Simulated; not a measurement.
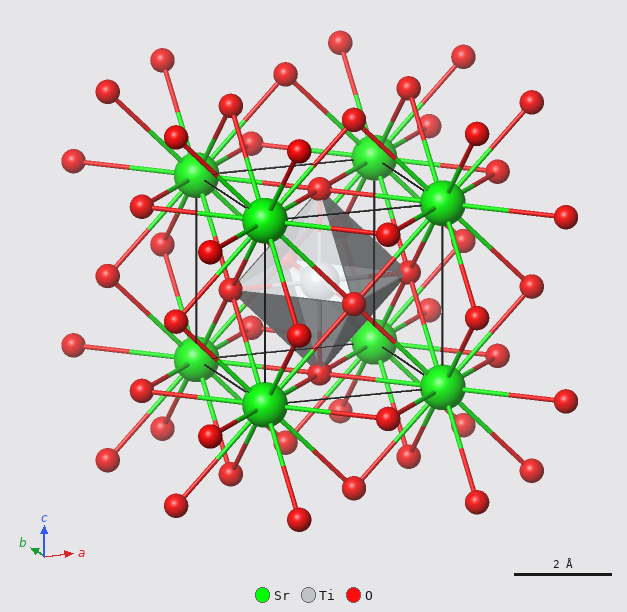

Structure drawing (polyhedral), viewed slightly off an axis. The wireframe shows the conventional unit cell. Some atoms of the next cells are drawn as well.

SrTiO₃, space group Pm-3m (No. 221), a = 3.94 Å, b = 3.94 Å, c = 3.94 Å, α = 90.00°, β = 90.00°, γ = 90.00°.

Run with DFT PBE, scalar-relativistic, plane waves, PAW and these settings: plane waves up to 420 eV, k-points on an 8×8×8 grid, no spin polarisation.

How large a gap does the method give, if there is one?

A semiconductor at this level, with a gap of 1.84 eV on the k-mesh (the true edges may lie between mesh points, so the gap can be somewhat smaller).

How strongly do the electrons screen (ε∞)?

ε∞ averages 6.3.

The structure comes from a structure as deposited in the Crystallography Open Database. Earlier steps of the study may have refined or changed the cell and positions. It went into a calculation with the program.

The PBE phonon run behind this needed 9.7 min on one thread of Intel Xeon at 2.7 GHz, with a peak memory of 1.3 GiB. The host was shared, so the time is rough. The program was a development build.
